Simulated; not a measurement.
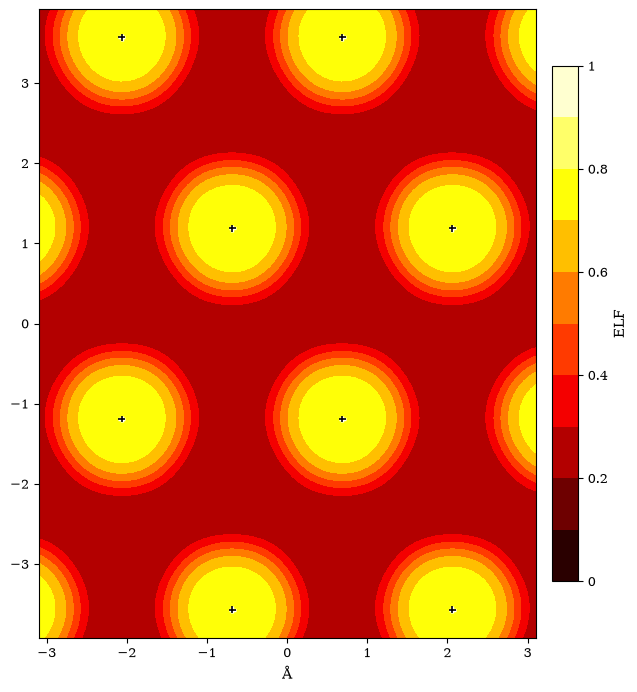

The ELF on a plane through atoms (crosses mark nuclei in the plane).

These are results of Kohn-Sham DFT of a periodic cell, PBEsol, built-in PAW, not measurements.

Candidates:
A. Sn, a = 3.86 Å, b = 3.86 Å, c = 3.86 Å, α = 90.00°, β = 90.00°, γ = 90.00°. Space group Im-3m; a cell that goes back to a database of computed crystals (as listed there, or changed since), not necessarily the ambient phase; computed pressure about −4 GPa in this cell.
B. Rh, a = 2.75 Å, b = 2.75 Å, c = 4.46 Å, α = 90.00°, β = 90.00°, γ = 120.00°. Space group P6₃/mmc; a cell that goes back to a database of computed crystals (as listed there, or changed since), not necessarily the ambient phase; computed pressure about −18 GPa in this cell.

Which system is this?

Answer. Candidate B: Rh on the (001) plane of the conventional cell, which holds Rh. Rh–Rh (2.75 Å): the ELF is about 0.25 at the midpoint; no localised pair shows between them.

Of two timed runs behind this (PBEsol single point), the shorter needed 1.8 s of wall time and the longer 6.5 s, on 1 to 2 threads of Intel Xeon at 2.3 GHz or Intel Xeon at 2.5 GHz (Skylake/Cascade Lake). The hosts were shared, and the program was a development build.
